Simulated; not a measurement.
**Pt: one change and its effect**

System: Pt (P6₃/mmc, 2 atoms in the cell).
Method of run A: DFT PBE, scalar-relativistic, plane waves, PAW, no spin polarisation.

The structure was made by swapping elements on the sites of another compound; it need not be a known phase. Text and figures count atoms from 1; the logs count them from 0 in places.

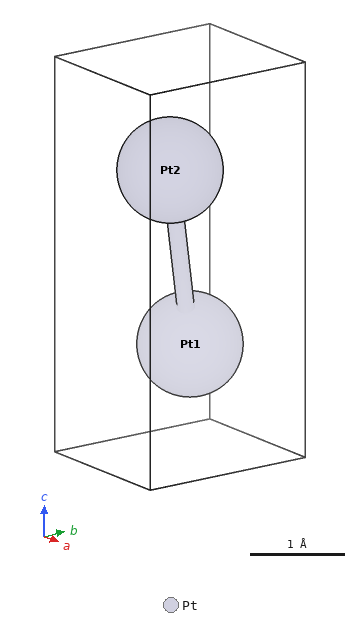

Fig. 1: The input geometry (ball-and-stick view of the cell of the calculation, seen slightly off an axis; atoms are numbered from 1 in the order of the input). Near neighbours in the crystal (not all of them lie inside the picture): Pt has 12 Pt at 2.64 to 2.70 Å.

## The input, run A
```yaml
crystal:
  lattice:
    - [2.6954259457, 0.0, 0.0]
    - [-1.3477129729, 2.334307343, 0.0]
    - [0.0, 0.0, 4.2646890988]
  atoms:
    - { symbol: Pt, position: [0.3333333333, 0.6666666667, 0.25] }
    - { symbol: Pt, position: [0.6666666667, 0.3333333333, 0.75] }
basis:
  ecutwfc: 420
kpoints:
  mp_grid: { grid: [9, 9, 4] }
hamiltonian:
  xc: pbe
scf:
  occupations: { method: gaussian, width: 0.1 }
output:
  forces: true
  stress: true
  eigenvalues: true
```

Command:
```bash
dft run input.yaml --threads 1 --pin off --max-ram 1331MiB --backend cpu --events-out ev --progress --plain --runs-dir out
```

Hardware: 1 thread of an x86-64 CPU, shared host.

## Output, shortened to warnings, some set-up lines, iterations and results (run A)
```
Basis set: ecut = 420 eV, 537 PW (Γ), exchange–correlation on 40×40×60 points (8 copies of the dense FFT grid, shifted against one another)
Symmetry: 24 space group operations
k-points: 36 of 324
Initial density: superposition of atomic densities (neutral atoms: chi_scale 0, normalization atom), corrected by the library's trained network
[...]
SCF iter   1: F=—  HF=-25045.077815 eV  |F-HF|=—  |Δ(HF+E_count)|=         —  Δρ=5.05e-3  dr2=1.49e-3  ethr=1.77e-3  ⟨swp⟩=5.0  Hψ=3145  notcnv=0
SCF iter   2: F=—  HF=-25045.081091 eV  |F-HF|=—  |Δ(HF+E_count)|=   3.28e-3  Δρ=3.03e-3  dr2=5.76e-4  ethr=4.15e-6  ⟨swp⟩=2.1  Hψ=1403  notcnv=0
SCF iter   3: F=—  HF=-25045.082000 eV  |F-HF|=—  |Δ(HF+E_count)|=   9.10e-4  Δρ=2.39e-4  dr2=5.75e-6  ethr=1.60e-6  ⟨swp⟩=2.0  Hψ=1133  notcnv=0
SCF iter   4: F=—  HF=-25045.082004 eV  |F-HF|=—  |Δ(HF+E_count)|=   3.27e-6  Δρ=7.38e-5  dr2=3.92e-7  ethr=1.60e-8  ⟨swp⟩=2.4  Hψ=1258  notcnv=0
SCF iter   5: F=-25045.082004 eV  HF=-25045.082004 eV  |F-HF|=3.01e-8  |Δ(HF+E_count)|=   1.72e-7  Δρ=1.63e-5  dr2=3.69e-8  ethr=1.09e-9  ⟨swp⟩=2.0  Hψ=1168  notcnv=0
SCF iter   6: F=-25045.082004 eV  HF=-25045.082004 eV  |F-HF|=2.22e-10  |Δ(HF+E_count)|=   1.42e-8  Δρ=2.43e-6  dr2=6.85e-10  ethr=1.03e-10  ⟨swp⟩=2.0  Hψ=2800  notcnv=0
SCF 1 converged in 6 iterations: F = -25045.082004 eV  dr2 = 6.85e-10
SCF converged after 6 iterations
Free energy (F): -25045.082004 eV
Harris-Foulkes:  -25045.082004 eV  (|F-HF|=2.22e-10)
Internal energy: -25045.058604 eV  (E = F + TS)
E sigma→0 (E₀):  -25045.070304 eV
Entropy (-TS):   -0.023399 eV (-11.700 meV/atom)
Fermi energy:    27.291067 eV
--- Per-component energies (eV) ---
  E_band       = -138.455328
  E_kinetic    = 1288.440037
  E_local      = -2616.589949  (includes V_loc(G=0)·N_el)
  E_nonlocal   = 400.575867
  E_hartree    = 990.073862
  E_xc         = -528.300864
  E_vxc        = -612.126893  (∫ρ·V_xc dr)
  E_paw        = -18909.383374  (= ΣΔE_a)
  E_vpaw       = -578.903469  (= ΣTr[D̂ρ^β])
  E_aug_tail   = 0.000357  (compensation charges beyond the density's cutoff)
  E_ewald      = -5669.874540
  E_smearing   = -0.023399  (= −TS)
  E_closure    = 0.000000  (closes the sum)
  Σ components = -25045.082004   (vs F -25045.082004, Δ=0.00e0)
--- Forces (eV/Å), atoms counted from 1 ---
  atom   1  Pt    -0.00000000    -0.00000000    -0.00000000
  atom   2  Pt     0.00000000     0.00000000     0.00000000
  max |Σ_I F_I| component: 9.25e-18 eV/Å
--- Stress (GPa, compression-positive) ---
       55.539465      -0.000000      -0.000000
       -0.000000      55.539465      -0.000000
       -0.000000      -0.000000      72.138454
  P = ⅓ Tr σ = 61.0725 GPa (610.725 kbar)
```

Run B used a changed input.

## The two runs side by side

| quantity | run A | run B |
| --- | --- | --- |
| outcome | converged | converged |
| free energy per atom (eV) | −12522.5410 | −12522.5477 |
| energy per atom, smearing taken to zero (eV) | −12522.5352 | −12522.5431 |
| gap on the mesh (eV) | 0.00 | 0.00 |
| pressure (GPa) | 61.07 | 60.68 |
| largest force (eV/Å) | 0.000 | 0.000 |
| SCF iterations | 6 | 6 |
| irreducible k-points | 36 | 222 |
| plane waves at Γ | 537 | 537 |
| wall time (shared host) | 1.2 s | 5.3 s |

What was changed in the input?

The change (lines with − go, lines with + come):
```diff
-  mp_grid: { grid: [9, 9, 4] }
+  mp_grid: { grid: [18, 18, 10] }
```

The free energy of run B is 6.7 meV per atom lower, which measures how much it depends on this numerical setting. The pressure goes from 61.07 to 60.68 GPa. The number of SCF iterations is the same. The irreducible k-points go from 36 to 222.

## Output, shortened to warnings, some set-up lines, iterations and results (run B)
```
Basis set: ecut = 420 eV, 537 PW (Γ), exchange–correlation on 40×40×60 points (8 copies of the dense FFT grid, shifted against one another)
Symmetry: 24 space group operations
k-points: 222 of 3240
Initial density: superposition of atomic densities (neutral atoms: chi_scale 0, normalization atom), corrected by the library's trained network
[...]
SCF iter   1: F=—  HF=-25045.091493 eV  |F-HF|=—  |Δ(HF+E_count)|=         —  Δρ=5.95e-3  dr2=2.65e-3  ethr=1.77e-3  ⟨swp⟩=5.0  Hψ=19314  notcnv=0
SCF iter   2: F=—  HF=-25045.094545 eV  |F-HF|=—  |Δ(HF+E_count)|=   3.05e-3  Δρ=3.38e-3  dr2=8.84e-4  ethr=7.36e-6  ⟨swp⟩=2.0  Hψ=8549  notcnv=0
SCF iter   3: F=—  HF=-25045.095336 eV  |F-HF|=—  |Δ(HF+E_count)|=   7.91e-4  Δρ=2.61e-4  dr2=7.34e-6  ethr=2.46e-6  ⟨swp⟩=2.0  Hψ=6954  notcnv=0
SCF iter   4: F=—  HF=-25045.095350 eV  |F-HF|=—  |Δ(HF+E_count)|=   1.45e-5  Δρ=7.62e-5  dr2=8.10e-7  ethr=2.04e-8  ⟨swp⟩=2.1  Hψ=7573  notcnv=0
SCF iter   5: F=-25045.095350 eV  HF=-25045.095350 eV  |F-HF|=1.68e-8  |Δ(HF+E_count)|=   3.90e-8  Δρ=1.16e-5  dr2=2.48e-8  ethr=2.25e-9  ⟨swp⟩=2.5  Hψ=8389  notcnv=0
SCF iter   6: F=-25045.095350 eV  HF=-25045.095350 eV  |F-HF|=1.06e-10  |Δ(HF+E_count)|=   6.61e-9  Δρ=1.61e-6  dr2=2.62e-10  ethr=6.90e-11  ⟨swp⟩=1.9  Hψ=15884  notcnv=0
SCF 1 converged in 6 iterations: F = -25045.095350 eV  dr2 = 2.62e-10
SCF converged after 6 iterations
Free energy (F): -25045.095350 eV
Harris-Foulkes:  -25045.095350 eV  (|F-HF|=1.06e-10)
Internal energy: -25045.076876 eV  (E = F + TS)
E sigma→0 (E₀):  -25045.086113 eV
Entropy (-TS):   -0.018474 eV (-9.237 meV/atom)
Fermi energy:    27.274188 eV
--- Per-component energies (eV) ---
  E_band       = -138.828397
  E_kinetic    = 1288.277888
  E_local      = -2616.009744  (includes V_loc(G=0)·N_el)
  E_nonlocal   = 400.441412
  E_hartree    = 989.714822
  E_xc         = -528.301870
  E_vxc        = -612.129286  (∫ρ·V_xc dr)
  E_paw        = -18909.325202  (= ΣΔE_a)
  E_vpaw       = -578.838911  (= ΣTr[D̂ρ^β])
  E_aug_tail   = 0.000357  (compensation charges beyond the density's cutoff)
  E_ewald      = -5669.874540
  E_smearing   = -0.018474  (= −TS)
  E_closure    = 0.000000  (closes the sum)
  Σ components = -25045.095350   (vs F -25045.095350, Δ=0.00e0)
--- Forces (eV/Å), atoms counted from 1 ---
  atom   1  Pt    -0.00000000    -0.00000000    -0.00000000
  atom   2  Pt     0.00000000     0.00000000     0.00000000
  max |Σ_I F_I| component: 1.85e-17 eV/Å
--- Stress (GPa, compression-positive) ---
       54.227489      -0.000000      -0.000000
        0.000000      54.227489      -0.000000
       -0.000000      -0.000000      73.581192
  P = ⅓ Tr σ = 60.6787 GPa (606.787 kbar)
```

For both runs: Spin–orbit coupling is left out, which matters for Pt. The cell is under a pressure of 61 GPa at this level, so it is not at its volume of zero pressure.
